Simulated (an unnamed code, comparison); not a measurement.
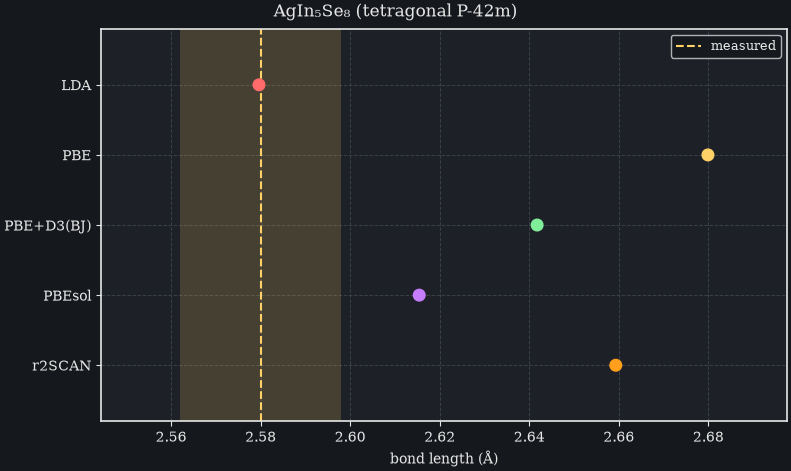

The plot gives the computed distance Ag–Se2(n) by several levels of theory beside the measured value for AgIn₅Se₈ (tetragonal P-42m), space group P-42m (No. 111). The band shows the stated uncertainty of the measurement.

Method: density functional and related methods for the ideal system with static nuclei, beside a published experiment (unnamed code).

- measurement temperature: 293 K

The measurement: single-crystal XRD; melt and slow-cooled single crystal.

Settings: LDA: 420 eV, k mesh 6×6×4, own relaxed cell; PBE: 420 eV, k mesh 6×6×4, own relaxed cell; PBE+D3(BJ): 420 eV, k mesh 6×6×4, own relaxed cell; PBEsol: 420 eV, k mesh 6×6×4, own relaxed cell; r2SCAN: 500 eV, k mesh 6×6×4, own relaxed cell.

Q: What is the measured value?

A: The measured value is 2.580 ± 0.018 Å.

Q: Which level comes nearest, and how far is each from the measurement?

A: Nearest: LDA. From nearest to farthest: LDA 2.580 (under 0.05 % off); PBEsol 2.615 (+1.4 %); PBE+D3(BJ) 2.642 (+2.4 %); r2SCAN 2.659 (+3.1 %); PBE 2.680 (+3.9 %) (values in Å).

Caveats: about the measurement and the calculation: the only Ag–Se bond; the paper's Se1 is the selenium bonded to Ag, which is Se2 in the model.

The computed values:

| source | bond length (Å) |
| --- | --- |
| LDA | 2.580 |
| PBE | 2.680 |
| PBE+D3(BJ) | 2.642 |
| PBEsol | 2.615 |
| r2SCAN | 2.659 |
| measured | 2.580 |

Wall times with 14 atoms in the input, where recorded: PBE single point, 6.4 s; PBE cell relaxation (2 runs), 22 to 53 s each; LDA cell relaxation, 70 s; PBEsol cell relaxation, 80 s; PBE+D3(BJ) cell relaxation, 85 s; r2SCAN cell relaxation, 2.1 min. They ran on 8 threads of Intel Xeon Platinum 8581C (Emerald Rapids). This isn't a like-for-like benchmark. The hosts were shared, so the times are rough. The unnamed code was a development build.
